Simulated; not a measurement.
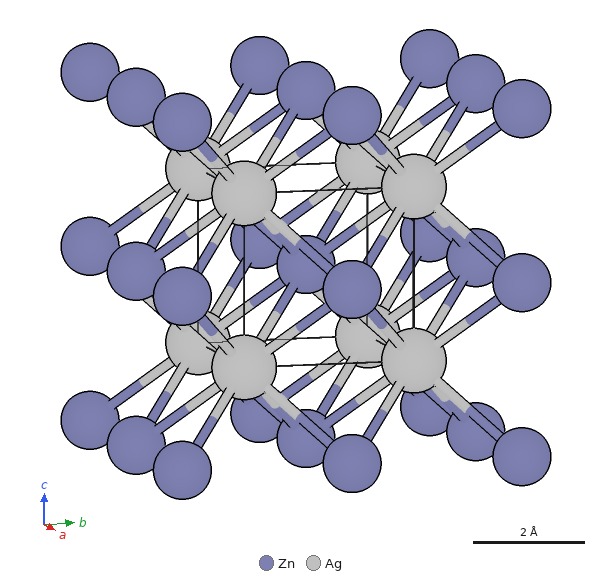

Ball-and-stick drawing of the structure, looking slightly off an axis. The outline marks the conventional unit cell. Every bond is drawn to its end, so some atoms lie outside the box. Cell: a = 3.18 Å, b = 3.18 Å, c = 3.18 Å, α = 90.00°, β = 90.00°, γ = 90.00°.

The cell started as a structure as deposited in the Crystallography Open Database. Earlier steps of the study may have refined or changed the cell and positions. It went into a calculation with the program.

### What can be read from this drawing?

Chemical formula ZnAg. It is primitive cubic, space group Pm-3m (No. 221). It belongs to the family called caesium chloride (CsCl, B2) type. There are 2 atoms in the cell: 1 Zn, 1 Ag. Each Zn has eight Ag in a cubic arrangement at about 2.8 Å. The Ag atoms are each bonded to eight Zn in a cubic arrangement at about 2.8 Å. Some metal-metal contacts may not be counted. The bonds build a three-dimensional framework.

The calculation used DFT PBE, scalar-relativistic, plane waves, PAW, with cutoff 420 eV, 14×14×14 k-mesh, Gaussian smearing of 0.1 eV, no spin polarisation.

### Is the electronic structure metallic or gapped?

No gap: in this calculation bands cross the Fermi level.

### List the Bader charges.

Zn +0.30 e; Ag -0.30 e.

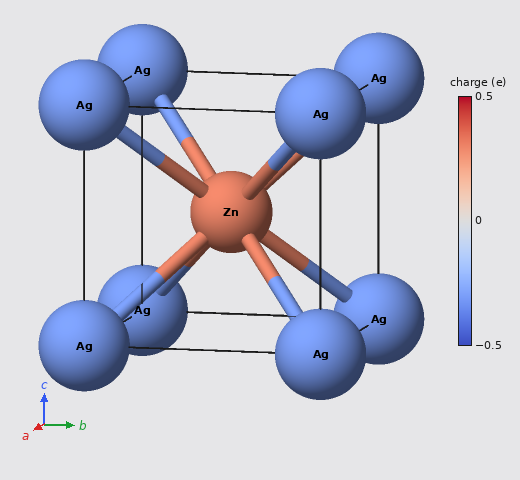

The atoms coloured by those charges. The run's cell of 2 atoms is drawn.

### Are forces and stress small enough to call this relaxed?

Yes. All forces vanish to within 0.01 eV/Å. The pressure is 0.0 GPa, close to zero.

Timing: the PBE single point behind this (2 atoms in its input) took 23 s of wall time on one thread (processor not recorded). The program was a development build.
